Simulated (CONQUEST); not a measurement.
Band-structure run, with input and output: LiTiTe2

LiTiTe2 (P-3m1, 8 atoms in the cell), computed with Kohn-Sham DFT of a periodic cell, PBE with D2, PseudoDojo NC PBE, no spin polarisation (CONQUEST 1.3).

The structure derives from a Materials Project entry.

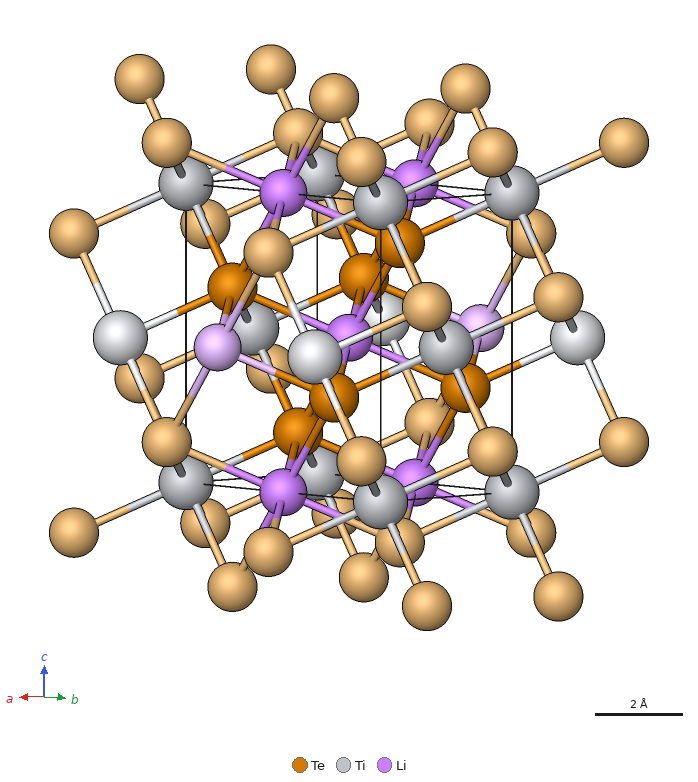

Figure 1. The structure (ball-and-stick view of the cell of the calculation, seen at an oblique angle; neighbours outside the cell are drawn fainter).

### Input
```
IO.Title LiTiTe2
IO.Coordinates coords.dat
IO.FractionalAtomicCoords T
IO.Iprint 2
IO.Iprint_init 1
General.NumberOfSpecies 3
General.PseudopotentialType hamann
General.DFT_D2 T
AtomMove.TypeOfRun static
AtomMove.FullStress T
Grid.GridCutoff 120
DM.SolutionMethod diagon
Diag.MPMesh F
Diag.kT 0.00183747
minE.SCTolerance 1e-6
SC.MaxIters 100
minE.SelfConsistent F
General.LoadRho T
Diag.KspaceLines T
Diag.NumKptLines 12
Diag.NumKpts 10
IO.writeDOS T
%block ChemicalSpeciesLabel
1 127.600 Te
2 47.880 Ti
3 6.940 Li
%endblock
%block Diag.KpointLines
0.000000 0.000000 0.000000
0.500000 0.000000 0.000000
0.500000 0.000000 0.000000
0.500000 0.500000 0.000000
0.500000 0.500000 0.000000
0.000000 0.500000 0.000000
0.000000 0.500000 0.000000
0.000000 0.000000 0.000000
0.000000 0.000000 0.000000
0.000000 0.000000 0.500000
0.000000 0.000000 0.500000
0.500000 0.000000 0.500000
0.500000 0.000000 0.500000
0.500000 0.500000 0.500000
0.500000 0.500000 0.500000
0.000000 0.500000 0.500000
0.000000 0.500000 0.500000
0.000000 0.000000 0.500000
0.000000 0.500000 0.000000
0.000000 0.500000 0.500000
0.500000 0.000000 0.500000
0.500000 0.000000 0.000000
0.500000 0.500000 0.000000
0.500000 0.500000 0.500000
%endblock
```

Machine: 1 thread of Intel Xeon (Granite Rapids), 16 GiB of memory available, shared host.

Command:
```bash
Conquest (self-consistent run, then this one in the same folder)
```

### Output
```
Simulation cell dimensions:     7.5630 a0 x    12.9986 a0 x    13.0994 a0

      Atomic coordinates (a0)
         Atom         X         Y         Z  Species
            1    0.0000    9.8966    4.3665        1
            2    3.7815    9.8966   10.9162        1
            3    0.0000    3.1019    8.7330        1
            4    3.7815    3.1019    2.1832        1
            5    0.0000    0.0000    0.0000        2
            6    3.7815    0.0000    6.5497        2
            7    0.0000    6.4993    0.0000        3
            8    3.7815    6.4993    6.5497        3
    Using
        This calculation includes non-local pseudopotentials,
         with a maximum core radius of     10.08002921

    Job title: LiTiTe2
    Job to be run: static calculation

    Ground state search:
      Support functions represented with PAO basis
      1:1 PAO to SF mapping
      Non-spin-polarised electrons
      Solving for the K matrix using diagonalisation
      Using Fermi-Dirac smearing

    Integration grid size:     40 x   72 x   72

    Integration grid spacing:  0.189 a0 x 0.181 a0 x 0.182 a0

    Number of species:  3
    --------------------------------------------------------
    |   #  mass (au)  Charge (e)  SF Rad (a0)  NSF  Label  |
    --------------------------------------------------------
    |   1    127.600      16.000        7.185   18  Te     |
    |   2     47.880      12.000        8.508   19  Ti     |
    |   3      6.940       3.000       10.399    6  Li     |
    --------------------------------------------------------

    The functional used will be GGA PBE96

           radial cut-off to be used is taken to be max PAO cut-off radius for this species:    6.952265

           greatest ang. mom. for making density from PAOs:  2

           radial cut-off to be used is taken to be max PAO cut-off radius for this species:    8.226919

           greatest ang. mom. for making density from PAOs:  2

           radial cut-off to be used is taken to be max PAO cut-off radius for this species:   10.080029

           greatest ang. mom. for making density from PAOs:  1
    Minimum blocs/proc is     3240. Maximum blocs/proc is     3240
    set_atom_dens: In set_atomic_density, electrons :      94.000000000000
 matrix_size & matrix_size_padH =          122         122

    Screened ion int: energy:    -410.494868270017 Ha

          Harris-Foulkes Energy            :      -552.822243255135277 Ha
          GroundState Energy (E-(1/2)TS)   :      -552.823062689482185 Ha
          Free Energy (E-TS)               :      -552.823882123829094 Ha
          DFT Total Energy                 :      -552.930115144474485 Ha
          Total number of electrons        :        94.000107503720201
      | Number of electrons      =        94.000108
      |* band energy as 2Tr[K.H] =      -108.241590227156138 Ha
      |  screened ion-ion energy =      -410.494868270017150 Ha
      |  Ha correction           =         1.283851988704836 Ha
      |  XC correction           =       -35.262050637355948 Ha
      | GS Energy as E-(1/2)TS   =      -552.823062689482185 Ha
      | Free Energy as E-TS      =      -552.823882123829094 Ha
      |* Harris-Foulkes energy   =      -552.822243255135277 Ha
      |* DFT total energy        =      -552.930115144474485 Ha
      |  estimated accuracy      =         0.107871889339208 Ha
    get_E_and_F: Change in energy during last step of electronic optimisation:  0.00000E+00

    BIBLIOGRAPHY: Please consider citing the following references in the conquest.bib file

    CONQUEST:         Bowler2002pt, Miyazaki2004, Nakata2020
    Basis:            Bowler2019
    DM:               Bowler:2006xr
    Pseudopotentials: Hamann2013, Bowler2019
    XC functional:    Perdew1996
```

### File coords.dat
```
    7.5629589626     0.0000000000     0.0000000000
    0.0000000000    12.9985718173     0.0000000000
    0.0000000000     0.0000000000    13.0994291802
8
  0.0000000000   0.7613636500   0.3333333330 1 T T T
  0.5000000000   0.7613636500   0.8333333330 1 T T T
  0.0000000000   0.2386363500   0.6666666670 1 T T T
  0.5000000000   0.2386363500   0.1666666670 1 T T T
  0.0000000000   0.0000000000   0.0000000000 2 T T T
  0.5000000000   0.0000000000   0.5000000000 2 T T T
  0.0000000000   0.5000000000   0.0000000000 3 T T T
  0.5000000000   0.5000000000   0.5000000000 3 T T T
```

### Summary

```json
{"quantity": "outcome", "value": "converged"}
{"quantity": "space group (tolerance 0.01 Å)", "value": "P-3m1 (164)"}
{"quantity": "electrons treated", "value": "94"}
{"quantity": "Fermi energy of the self-consistent step", "value": "−5.044 eV"}
{"quantity": "gap on the band path", "value": "0.00 eV"}
{"quantity": "wall time", "value": "21 s"}
{"quantity": "peak memory", "value": "0.97 GiB"}
```
